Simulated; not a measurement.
# TiAl: a failed or faulty run and its cure

System: TiAl (2 atoms in the cell, total charge −6).
Method of the first run: DFT, PBEsol, plane waves, PAW, PAW set soft_1, no spin polarisation.

The structure derives from a Materials Project entry. Some settings of this run were made unusual or wrong on purpose. Text and figures count atoms from 1; the logs count them from 0 in places.

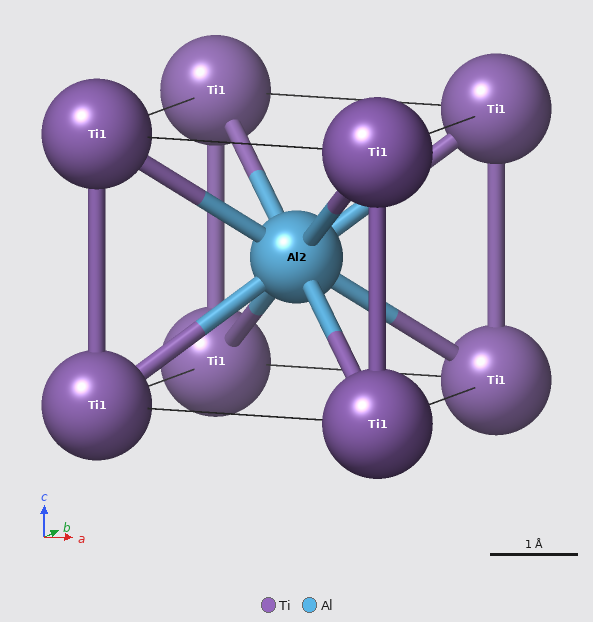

**Figure 1.** The structure (ball-and-stick view of the cell of the calculation, seen slightly off an axis; atoms are numbered from 1 in the order of the input).

### Input, the first run
```yaml
crystal:
  lattice:
    - [3.5032433677, 0.0, 0.0]
    - [0.0, 3.5032433677, 0.0]
    - [0.0, 0.0, 3.156075106]
  atoms:
    - { symbol: Ti, position: [0.0, 0.0, 0.0] }
    - { symbol: Al, position: [0.5, 0.5, 0.5] }
basis:
  ecutwfc: 520.0
kpoints:
  mp_grid: { grid: [14, 14, 14] }
hamiltonian:
  xc: pbesol
  pseudopotentials: { kind: paw, paw: { folder: soft_1 } }
scf:
  occupations: { method: gaussian, width: 0.15 }
  max_iter: 60
output:
  forces: true
  eigenvalues: true
  stress: true
total_charge: -6
```

Command:
```bash
dft run input.yaml --threads 1 --pin off --max-ram 2048MiB --backend cpu --events-out ev --progress --plain --runs-dir out
```

Hardware: 1 thread of Arm Neoverse V1, 24 GiB of memory available, shared host.

### Output, shortened to warnings, some set-up lines, iterations and results (the first run)
```
Warning: [file] the record states the generating functional pbe (its physics header spells it `PBE`), which answers neither for hamiltonian.xc's functional nor for the pbesol family's — results may be inconsistent (PPs are generated against a specific XC)
Warning: [file] the record states the generating functional pbe (its physics header spells it `PBE`), which answers neither for hamiltonian.xc's functional nor for the pbesol family's — results may be inconsistent (PPs are generated against a specific XC)
Basis set: ecut = 520 eV, 1059 PW (Γ), exchange–correlation on 54×54×48 points (8 copies of the dense FFT grid, shifted against one another)
Symmetry: 16 space group operations
k-points: 288 of 2744
Initial density: superposition of atomic densities (chi_scale 0.1, normalization cell, long waves kept (reshape's long-wave potential 0.00 eV rms))
[...]
SCF iter   1: F=—  HF=-3129.697347 eV  |F-HF|=—  |Δ(HF+E_count)|=         —  Δρ=1.12e0  dr2=6.33e2  ethr=3.10e-3  ⟨swp⟩=6.9  Hψ=31059  notcnv=0
SCF iter   2: F=—  HF=-3055.827247 eV  |F-HF|=—  |Δ(HF+E_count)|=    7.39e1  Δρ=7.98e-1  dr2=3.28e2  ethr=3.10e-3  ⟨swp⟩=4.0  Hψ=15163  notcnv=0  defer=78
SCF iter   3: F=—  HF=-2951.687780 eV  |F-HF|=—  |Δ(HF+E_count)|=    1.04e2  Δρ=3.25e-1  dr2=6.00e1  ethr=3.10e-3  ⟨swp⟩=8.6  Hψ=26692  notcnv=0  defer=83
SCF iter   4: F=—  HF=-2956.308631 eV  |F-HF|=—  |Δ(HF+E_count)|=    4.62e0  Δρ=5.00e-1  dr2=1.49e2  ethr=3.10e-3  ⟨swp⟩=7.7  Hψ=28118  notcnv=0  defer=53  recentre
SCF iter   5: F=—  HF=-2940.910267 eV  |F-HF|=—  |Δ(HF+E_count)|=    1.54e1  Δρ=2.00e-1  dr2=2.21e1  ethr=3.10e-3  ⟨swp⟩=7.3  Hψ=22816  notcnv=0  defer=65
SCF iter   6: F=—  HF=-2936.365774 eV  |F-HF|=—  |Δ(HF+E_count)|=    4.54e0  Δρ=1.61e-2  dr2=1.29e-1  ethr=3.10e-3  ⟨swp⟩=5.8  Hψ=15256  notcnv=0  defer=38
SCF iter   7: F=—  HF=-2936.378171 eV  |F-HF|=—  |Δ(HF+E_count)|=   1.24e-2  Δρ=1.50e-2  dr2=1.60e-1  ethr=6.13e-4  ⟨swp⟩=2.7  Hψ=11016  notcnv=0  defer=14
SCF iter   8: F=—  HF=-2936.344902 eV  |F-HF|=—  |Δ(HF+E_count)|=   3.33e-2  Δρ=7.21e-3  dr2=3.15e-2  ethr=6.13e-4  ⟨swp⟩=2.0  Hψ=5289  notcnv=0  defer=11
SCF iter   9: F=—  HF=-2936.337264 eV  |F-HF|=—  |Δ(HF+E_count)|=   7.64e-3  Δρ=1.89e-3  dr2=2.46e-3  ethr=1.50e-4  ⟨swp⟩=2.5  Hψ=6097  notcnv=0  defer=12
SCF iter  10: F=—  HF=-2936.336698 eV  |F-HF|=—  |Δ(HF+E_count)|=   5.66e-4  Δρ=2.65e-4  dr2=4.93e-5  ethr=1.17e-5  ⟨swp⟩=2.0  Hψ=5618  notcnv=0  defer=12
SCF iter  11: F=—  HF=-2936.336671 eV  |F-HF|=—  |Δ(HF+E_count)|=   2.70e-5  Δρ=1.90e-5  dr2=2.28e-7  ethr=2.35e-7  ⟨swp⟩=2.4  Hψ=6180  notcnv=0  defer=12
SCF iter  12: F=-2936.336671 eV  HF=-2936.336671 eV  |F-HF|=6.45e-9  |Δ(HF+E_count)|=   4.33e-8  Δρ=4.84e-6  dr2=6.99e-9  ethr=4.76e-10  ⟨swp⟩=8.3  Hψ=28176  notcnv=0
SCF 1 converged in 12 iterations: F = -2936.336671 eV  dr2 = 6.99e-9
SCF converged after 12 iterations
Free energy (F): -2936.336671 eV
Harris-Foulkes:  -2936.336671 eV  (|F-HF|=6.45e-9)
Internal energy: -2936.319646 eV  (E = F + TS)
E sigma→0 (E₀):  -2936.328159 eV
Entropy (-TS):   -0.017025 eV (-8.513 meV/atom)
Fermi energy:    12.548437 eV
--- Per-component energies (eV) ---
  E_band       = -118.828069
  E_kinetic    = 403.226015
  E_local      = -1211.556222  (includes V_loc(G=0)·N_el)
  E_nonlocal   = 97.349763
  E_hartree    = 522.133572
  E_xc         = -212.347154
  E_vxc        = -251.967197  (∫ρ·V_xc dr)
  E_paw        = -1490.641834  (= ΣΔE_a)
  E_vpaw       = -200.143862  (= ΣTr[D̂ρ^β])
  E_aug_tail   = -0.000026  (compensation charges beyond the density's cutoff)
  E_ewald      = -1044.642284
  E_core_change = 0.158524  (= ΣΔE_core)
  E_smearing   = -0.017025  (= −TS)
  E_closure    = 0.000000  (closes the sum)
  E_deformation_potential = -98.974123  (in the stress; not in F)
  Σ components = -2936.336671   (vs F -2936.336671, Δ=0.00e0)
--- Forces (eV/Å), atoms counted from 1 ---
  atom   1  Ti    -0.00000000     0.00000000     0.00000000
  atom   2  Al     0.00000000     0.00000000     0.00000000
  max |Σ_I F_I| component: 6.90e-31 eV/Å
--- Stress (GPa, compression-positive) ---
     -116.041750       0.000000       0.000000
        0.000000    -116.041750       0.000000
        0.000000       0.000000     -99.699721
  P = ⅓ Tr σ = -110.5944 GPa (-1105.944 kbar)
```

### What went wrong, and how is the input to be mended?

This input holds a deliberate fault: a charge that the system can't hold (`total_charge`). So large a charge makes the cell unphysical, and its energy depends on the uniform background. The run converged all the same; its numbers are those of the faulty input and shouldn't be used. The program warns: the PAW datasets were made with another functional.

A run of the same system that converges differs from this input as follows (lines with − go, lines with + come):
```diff
-  max_iter: 60
-total_charge: -6
```

### Output, shortened to warnings, some set-up lines, iterations and results (the second run)
```
Warning: [file] the record states the generating functional pbe (its physics header spells it `PBE`), which answers neither for hamiltonian.xc's functional nor for the pbesol family's — results may be inconsistent (PPs are generated against a specific XC)
Warning: [file] the record states the generating functional pbe (its physics header spells it `PBE`), which answers neither for hamiltonian.xc's functional nor for the pbesol family's — results may be inconsistent (PPs are generated against a specific XC)
Basis set: ecut = 520 eV, 1059 PW (Γ), exchange–correlation on 54×54×48 points (8 copies of the dense FFT grid, shifted against one another)
Symmetry: 16 space group operations
k-points: 288 of 2744
Initial density: superposition of atomic densities (chi_scale 0.1, normalization cell, long waves kept (reshape's long-wave potential 0.00 eV rms))
[...]
SCF iter   1: F=—  HF=-2998.790940 eV  |F-HF|=—  |Δ(HF+E_count)|=         —  Δρ=4.00e-2  dr2=6.30e-1  ethr=3.10e-3  ⟨swp⟩=4.5  Hψ=17048  notcnv=0
SCF iter   2: F=—  HF=-2998.668733 eV  |F-HF|=—  |Δ(HF+E_count)|=   1.22e-1  Δρ=2.26e-2  dr2=2.16e-1  ethr=3.10e-3  ⟨swp⟩=2.0  Hψ=6848  notcnv=0  defer=16
SCF iter   3: F=—  HF=-2998.594015 eV  |F-HF|=—  |Δ(HF+E_count)|=   7.47e-2  Δρ=1.31e-3  dr2=6.16e-4  ethr=1.44e-3  ⟨swp⟩=2.6  Hψ=5892  notcnv=0  defer=17
SCF iter   4: F=—  HF=-2998.594019 eV  |F-HF|=—  |Δ(HF+E_count)|=   3.49e-6  Δρ=3.24e-4  dr2=2.94e-5  ethr=4.11e-6  ⟨swp⟩=2.1  Hψ=5374  notcnv=0  defer=17
SCF iter   5: F=—  HF=-2998.594008 eV  |F-HF|=—  |Δ(HF+E_count)|=   1.08e-5  Δρ=1.16e-4  dr2=4.81e-6  ethr=1.96e-7  ⟨swp⟩=2.7  Hψ=5567  notcnv=0  defer=16
SCF iter   6: F=-2998.594007 eV  HF=-2998.594007 eV  |F-HF|=2.05e-8  |Δ(HF+E_count)|=   1.32e-6  Δρ=1.37e-5  dr2=3.61e-8  ethr=6.67e-10  ⟨swp⟩=3.0  Hψ=12755  notcnv=0
SCF 1 converged in 6 iterations: F = -2998.594007 eV  dr2 = 3.61e-8
SCF converged after 6 iterations
Free energy (F): -2998.594007 eV
Harris-Foulkes:  -2998.594007 eV  (|F-HF|=2.05e-8)
Internal energy: -2998.556651 eV  (E = F + TS)
E sigma→0 (E₀):  -2998.575329 eV
Entropy (-TS):   -0.037356 eV (-18.678 meV/atom)
Fermi energy:    8.945555 eV
--- Per-component energies (eV) ---
  E_band       = -198.470357
  E_kinetic    = 297.784977
  E_local      = -1179.302328  (includes V_loc(G=0)·N_el)
  E_nonlocal   = 72.032832
  E_hartree    = 478.891344
  E_xc         = -150.056872
  E_vxc        = -170.914348  (∫ρ·V_xc dr)
  E_paw        = -1473.422818  (= ΣΔE_a)
  E_vpaw       = -175.849876  (= ΣTr[D̂ρ^β])
  E_aug_tail   = -0.000026  (compensation charges beyond the density's cutoff)
  E_ewald      = -1044.642284
  E_core_change = 0.158524  (= ΣΔE_core)
  E_smearing   = -0.037356  (= −TS)
  E_closure    = 0.000000  (closes the sum)
  Σ components = -2998.594007   (vs F -2998.594007, Δ=0.00e0)
--- Forces (eV/Å), atoms counted from 1 ---
  atom   1  Ti    -0.00000000     0.00000000     0.00000000
  atom   2  Al    -0.00000000    -0.00000000     0.00000000
  max |Σ_I F_I| component: 8.87e-31 eV/Å
--- Stress (GPa, compression-positive) ---
      -15.116663       0.000000       0.000000
        0.000000     -15.116663       0.000000
        0.000000       0.000000     -17.619906
  P = ⅓ Tr σ = -15.9511 GPa (-159.511 kbar)
```

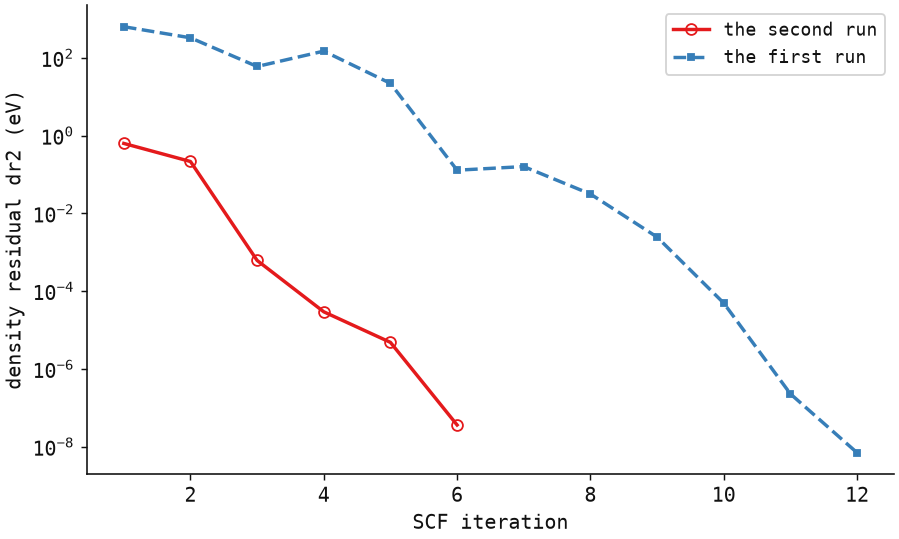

**Figure 2.** Convergence of the two runs: density residual dr2 against the SCF iteration. The second run takes 6 iterations in all, and the first run takes 12.

### The two runs side by side

| quantity | the first run | the second run |
| --- | --- | --- |
| outcome | converged | converged |
| free energy per atom (eV) | −1468.1683 | −1499.2970 |
| energy per atom, smearing taken to zero (eV) | −1468.1641 | −1499.2877 |
| gap on the mesh (eV) | 0.00 | 0.00 |
| pressure (GPa) | −110.59 | −15.95 |
| largest force (eV/Å) | 0.000 | 0.000 |
| SCF iterations | 12 | 6 |
| irreducible k-points | 288 | 288 |
| plane waves at Γ | 1059 | 1059 |
| wall time (shared host) | 26 s | 12 s |

The total energies belong to different systems, so their difference says nothing on which is more stable or more accurate. The pressure goes from −110.59 to −15.95 GPa. A charged cell is computed with a uniform neutralising background, so its energy and pressure depend on the cell and aren't those of a real crystal. The SCF takes 6 iterations against 12. On the same kind of shared host the second run took about 0.48 times as long.

Notes on the second run: Warnings of the run: the PAW datasets were made with another functional. The cell is under a tension of 16.0 GPa at this level, so it is not at its volume of zero pressure.
